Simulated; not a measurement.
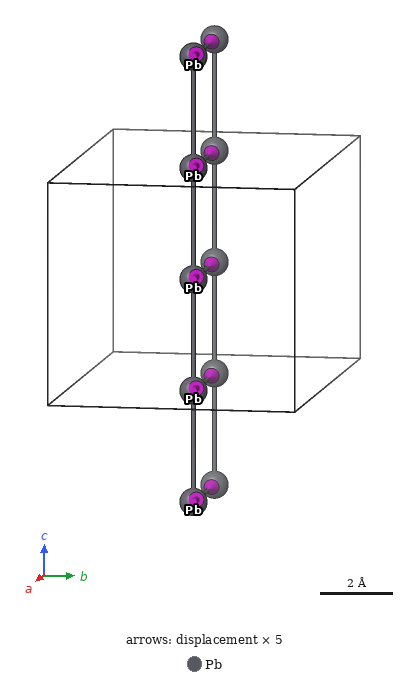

This is a relaxation of a wire of composition Pb. The starting structure is drawn; purple arrows show the displacements (the part carried along by the change of the cell is left out), 5 times their true length.

A ball-and-stick model of the cell of the calculation, with the vacuum cut short, seen slightly off an axis.

Case: ladder chain of atoms.

Method: DFT PBEsol, scalar-relativistic, plane waves, PAW. Settings: plane-wave cutoff 420 eV; k-point mesh 1 × 1 × 11; occupations gaussian; smearing width 0.05 eV; collinear spin; cell relaxed at fixed a, b, alpha, beta, gamma; force threshold 0.01 eV/Å; at most 45 steps.

> What did the optimiser do to the structure, and how much energy did it gain?

The largest moves relative to the structure's centre, 0.17 Å, are those of Pb atoms. Along the periodic axis the drawn cell goes c 6.280 → 6.024 Å (−4.1 %). Among the contacts that change: Pb–Pb 3.297 → 2.961 Å, Pb–Pb 3.140 → 3.012 Å. Over 4 accepted moves (5 points after the start) the energy falls by 0.442 eV per cell of the calculation. Largest force component: 0.74 eV/Å at the start, 0.0031 eV/Å at the end. At 1 point the geometry stayed and the basis and grid were re-selected for the new cell (energy shift of 0.5 meV per cell of the calculation at most each time). The program noted that the starting moments weren't kept.

Limits of the set-up: the k-point mesh may be coarse for a cell with partly filled bands.

Cost: the PBEsol cell relaxation behind this (4 atoms in its input) needed 1.7 min of wall time on 2 threads of Arm Neoverse V2, with a peak memory of 0.97 GiB. The command was `dft run input.yaml --threads 2 --pin off --max-ram 5120MiB --backend cpu --events-out ev --progress --plain --runs-dir out`. The host was shared, and the program was a development build.
